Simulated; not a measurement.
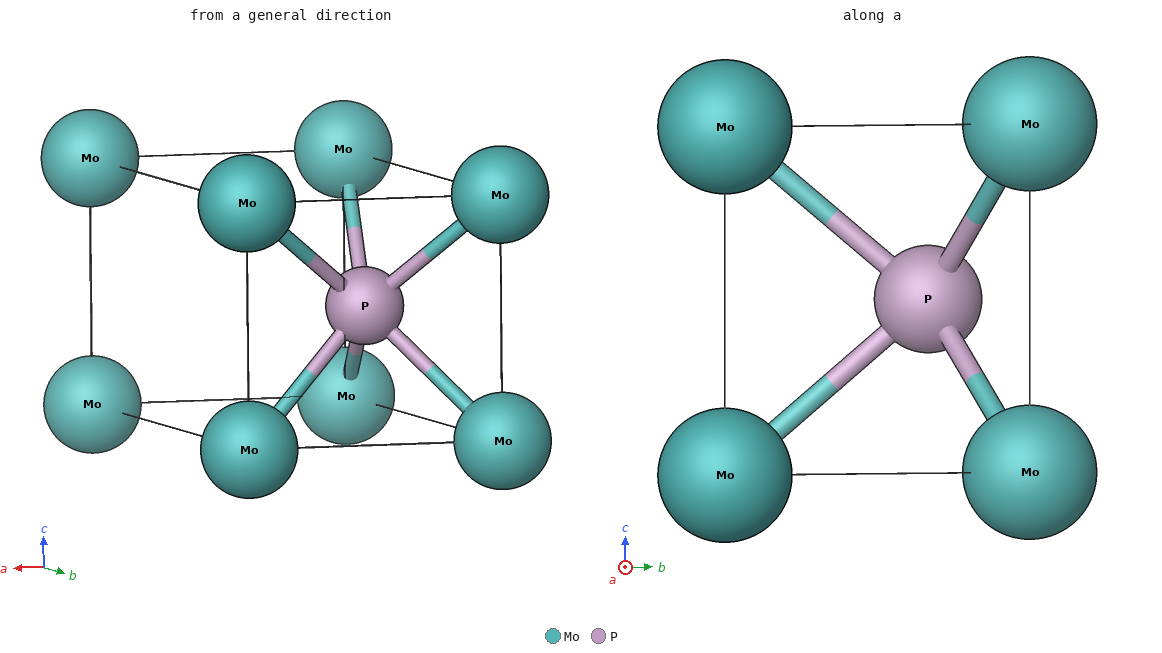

The structure above is drawn in ball-and-stick style and viewed from a general direction and along the a axis. The parallelepiped is the unit cell.

Cell parameters: a = 3.22 Å, b = 3.21 Å, c = 3.19 Å, α = 89.79°, β = 89.43°, γ = 119.57°.

The bonds drawn are Mo–P up to 3.07 Å (cut-off distances).

### Which compound is drawn?

MoP. The cell holds 1 Mo, 1 P, counting shared atoms by their share.

### Give the coordination environment of P.

Six Mo in a trigonal prismatic arrangement at about 2.4 Å.

### Describe the bonded network.

The bonds build a three-dimensional framework.

### What is the undistorted parent?

It is a distorted form of a primitive hexagonal structure, space group P-6m2 (No. 187) within 0.25 Å: tungsten carbide (WC) type.

Starting structure: a structure as deposited in the Crystallography Open Database. The cell was then strained or its atoms displaced on purpose. A calculation with the program used it as input.

Time and hardware: the run behind this (2 atoms in its input) took 4 min of wall time on one thread of Intel Xeon 6975P-C (Granite Rapids), with a peak memory of 2.7 GiB. The host was shared, so the time is rough. The program was a development build.
